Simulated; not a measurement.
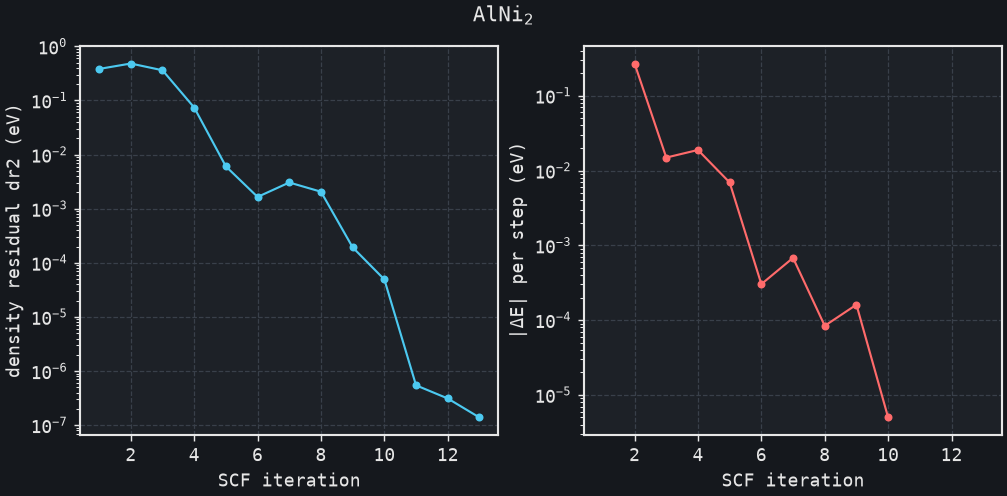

Figure. SCF iterations of a calculation: density residual dr2, step-to-step change of the Harris–Foulkes energy. AlNi2 (P1, 6 atoms in the cell); DFT r2SCAN, scalar-relativistic, plane waves, PAW; cutoff 500 eV, 12×12×8 k-mesh, Gaussian smearing of 0.15 eV, no spin polarisation. Energy differences below 3 × 10⁻⁶ eV aren't drawn. The starting density is a sum of atomic densities corrected by a trained network.

It was still iterating, at step 13, when the time limit ended it. The residual is still falling at the last step (down to 1.4 × 10⁻⁷). The residual starts near 0.4 and ends near 10⁻⁷ eV.

Time and hardware: the r2SCAN single point behind this was stopped at its time limit after 3.1 min of wall time on 2 threads of Intel Xeon Platinum 8488C (Sapphire Rapids). Shared host; development build.
